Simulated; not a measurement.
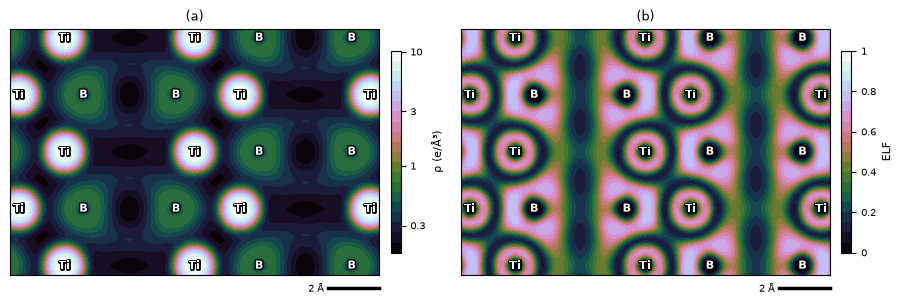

The picture shows: Ti₃B₄. (a) valence pseudo-density; (b) electron localisation function on the (110) plane of the conventional cell.

Space group Immm; a cell that goes back to a database of computed crystals (as listed there, or changed since), not necessarily the ambient phase; computed without spin polarisation.

The calculation used an electronic-structure code, DFT r2SCAN, scalar-relativistic, plane waves, PAW.

The density is the valence pseudo-density of a PAW calculation; it isn't the true density close to the nuclei.

```
CELL_PARAMETERS angstrom
3.03297 0.00000 0.00000
0.00000 3.25643 0.00000
0.00000 0.00000 13.72000
ATOMIC_POSITIONS crystal
Ti 0.50000 0.00000 0.18523
Ti 0.00000 0.50000 0.68523
Ti 0.00000 0.50000 0.31477
Ti 0.50000 0.00000 0.81477
Ti 0.00000 0.00000 0.00000
Ti 0.50000 0.50000 0.50000
B 0.50000 0.00000 0.36824
B 0.00000 0.50000 0.86824
B 0.00000 0.50000 0.13176
B 0.50000 0.00000 0.63176
B 0.00000 0.00000 0.43568
B 0.50000 0.50000 0.93568
B 0.50000 0.50000 0.06432
B 0.00000 0.00000 0.56432
```

> What do the fields say about this system?

Atoms in the plane: Ti and B.
Ti–B (2.34 Å): ρ is about 0.35 e/Å³ halfway; the ELF peaks at about 0.65 in the valence shell of B, 0.8 Å from its nucleus, and is about 0.25 at the midpoint.
Ti–Ti (2.85 Å): ρ at the midpoint is about 0.2 e/Å³; the ELF is about 0.20 at the midpoint; no shared electron pair shows on this line.
Ti–B (2.51 Å): the density is about 0.3 e/Å³ at the midpoint; the ELF peaks at about 0.80 in the valence shell of B, 0.8 Å from its nucleus, and is about 0.35 at the midpoint.
Between the atoms the lowest density in this plane is 0.17 e/Å³.
The features right at Ti lie inside the PAW spheres, where the map follows smoothed inner orbitals and isn't to be read closely.

Time and hardware: the r2SCAN single point behind this (7 atoms in its input) took 5.8 min (wall time) on 2 threads of Arm Neoverse V2. Launch command: `dft run input.yaml --threads 2 --pin off --max-ram 5120MiB --backend cpu --events-out ev --progress --plain --runs-dir out`. The host was shared with other jobs. The program was a development build.
